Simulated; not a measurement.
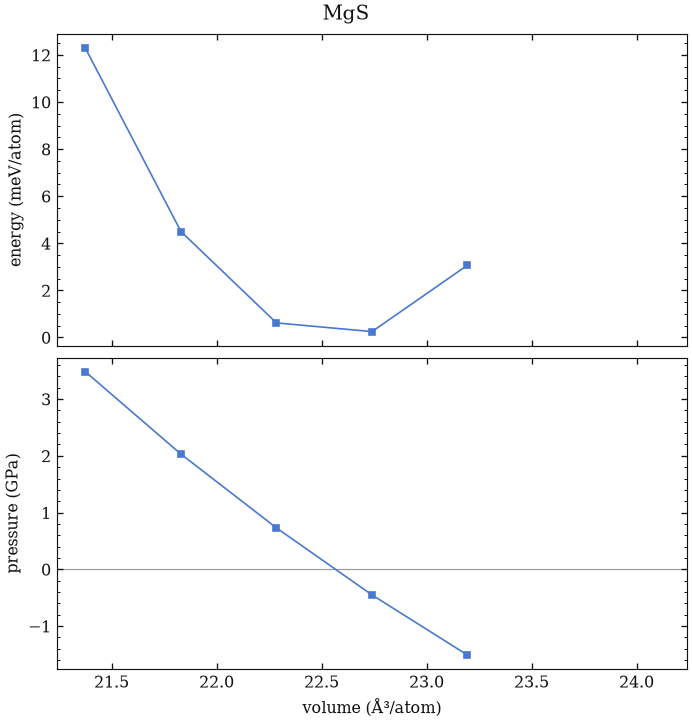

The plot gives the computed energy and pressure against volume for MgS, space group F-43m (No. 216).

Cell as given: a = 4.007 Å, b = 4.007 Å, c = 4.007 Å, α = 60.00°, β = 60.00°, γ = 60.00°; 2 atoms.

How it was computed, with an electronic-structure code: plane-wave DFT, no spin polarisation; energies at scaled volumes of the given cell, shape and fractions fixed, counted from the fit's minimum, third-order Birch-Murnaghan fit. Level: PBEsol.

- k mesh: 8×8×8
- occupations: Fermi–Dirac
- smearing width: 0.05 eV
- potentials: JTH PAW
- wave cutoff: 900 eV
- density cutoff: 3600 eV

The points at volume 23.65 Å³/atom and 24.10 Å³/atom are left out of the plot. What values does the calculation give there?

| volume (Å³/atom) | energy (meV/atom) | pressure (GPa) |
| --- | --- | --- |
| 23.65 | 8.75 | −2.47 |
| 24.10 | 17.02 | −3.34 |

Cost: the PBEsol equation of state behind this (2 atoms in its input) took 13 s of wall time on 2 threads of Intel Xeon 6975P-C (Granite Rapids). The host was shared, and the program was a development build.
